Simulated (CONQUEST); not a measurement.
## A series of single points on SbAs

System: SbAs (R-3m, 12 atoms in the cell).
Method: Kohn-Sham DFT of a periodic cell, PBE, PseudoDojo NC PBE, no spin polarisation (CONQUEST 1.3).

The 7 runs differ only in the geometry, by an even scaling of the cell at fixed fractional positions. The structure derives from an entry of the Crystallography Open Database.

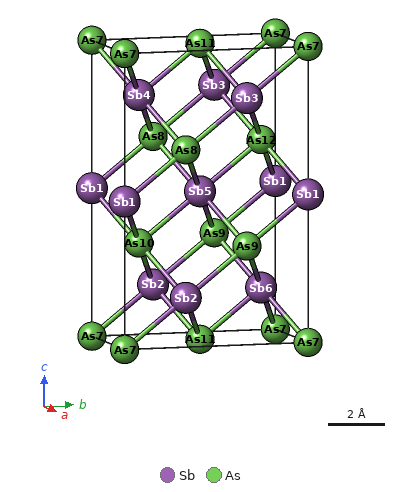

Figure 1. The structure of run 4 (ball-and-stick view of the cell of the calculation, seen slightly off an axis; atoms are numbered from 1 in the order of the input).

**Input of run 4**
```
IO.Title SbAs
IO.Coordinates coords.dat
IO.FractionalAtomicCoords T
IO.Iprint 2
IO.Iprint_init 1
General.NumberOfSpecies 2
General.PseudopotentialType hamann
AtomMove.TypeOfRun static
AtomMove.FullStress T
Grid.PointsAlongX 40
Grid.PointsAlongY 72
Grid.PointsAlongZ 108
DM.SolutionMethod diagon
Diag.MPMesh T
Diag.GammaCentred T
Diag.MPMeshX 5
Diag.MPMeshY 3
Diag.MPMeshZ 2
Diag.kT 0.00183747
minE.SCTolerance 1e-6
SC.MaxIters 100
IO.AtomChargeOutput T
%block ChemicalSpeciesLabel
1 121.750 Sb
2 74.920 As
%endblock
```

Command:
```bash
Conquest
```

Lattice vectors (Å) and fractional positions of run 4:
```
   4.025500    0.000000    0.000000
   0.000000    6.972371    0.000000
   0.000000    0.000000   10.837000
Sb  0.000000  0.000000  0.500000
Sb  0.000000  0.333333  0.166667
Sb  0.000000  0.666667  0.833333
Sb  0.500000  0.166667  0.833333
Sb  0.500000  0.500000  0.500000
Sb  0.500000  0.833333  0.166667
As  0.000000  0.000000  0.000000
As  0.000000  0.333333  0.666667
As  0.000000  0.666667  0.333333
As  0.500000  0.166667  0.333333
As  0.500000  0.500000  0.000000
As  0.500000  0.833333  0.666667
```

Run 5 has the same physical settings and fractional positions; its lattice vectors (Å) are:
```
   4.052160    0.000000    0.000000
   0.000000    7.018547    0.000000
   0.000000    0.000000   10.908770
```

**Results, with one run withheld**

```tsv
run	volume per atom (Å³)	free energy per atom, from the lowest run given (meV)	pressure (GPa)
1	23.826	18.55	4.46
2	24.333	7.31	2.70
3	24.840	1.44	1.07
4	25.347	0.00	−0.14
5	25.854	?	?
6	26.361	8.51	−2.50
7	26.868	18.16	−3.53
```

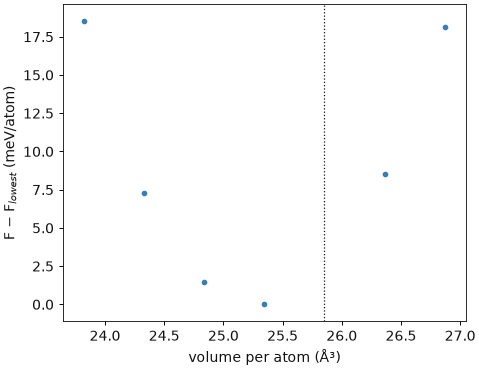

Figure 2. Free energy per atom of the runs given; the dotted line marks run 5.

Estimate the energy of run 5 from the others.

A cubic polynomial in V^(−2/3) (the Birch–Murnaghan form), fitted to the 6 runs given, misses them by at most 0.13 meV per atom. With x = V^(−2/3) − 0.11626 Å⁻², it reads F = −0.13135 + 248.9 x + 8.5436e+05 x² + 1.2715e+06 x³ (meV per atom). At run 5 it gives 2.44 meV per atom, and the run itself gives 2.45. The slope of the fit gives a pressure −dF/dV of −1.40 GPa there, and the run prints −1.39 GPa. The fit has its minimum at 25.274 Å³ per atom, where V d²F/dV² gives 64.9 GPa. Cell shape and fractional positions are held, so this is the stiffness under even scaling; the relaxed bulk modulus wasn't computed.

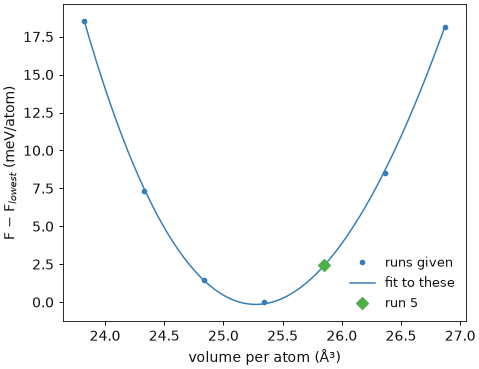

Figure 3. The fit and the withheld run.

**Some lines of the output (run 5)**
```
[...]
          DFT Total Energy                 :     -1181.931385680131370 Ha
          Free Energy (E-TS)               :     -1181.973285067054803 Ha
          DFT Total Energy                 :     -1181.952576576119327 Ha
          Free Energy (E-TS)               :     -1181.967504645379222 Ha
          DFT Total Energy                 :     -1181.963916162504574 Ha
          Free Energy (E-TS)               :     -1181.966991430411326 Ha
          DFT Total Energy                 :     -1181.964605108723390 Ha
          Free Energy (E-TS)               :     -1181.966993996081555 Ha
          DFT Total Energy                 :     -1181.964606923888596 Ha
          Free Energy (E-TS)               :     -1181.966993954368490 Ha
          DFT Total Energy                 :     -1181.964606791573260 Ha
      | Free Energy as E-TS      =     -1181.966993954368490 Ha
      |* DFT total energy        =     -1181.964606791573260 Ha
    force: Average pressure:     -1.39340486 GPa
```

Notes: With a small basis of atomic orbitals these values can differ much from converged plane-wave results.

Cost: 7 timed runs behind this (PBE equation of state) took 77 to 85 s of wall time each (median 81 s), on one thread of Intel Xeon 6975P-C (Granite Rapids). The hosts were shared with other jobs.
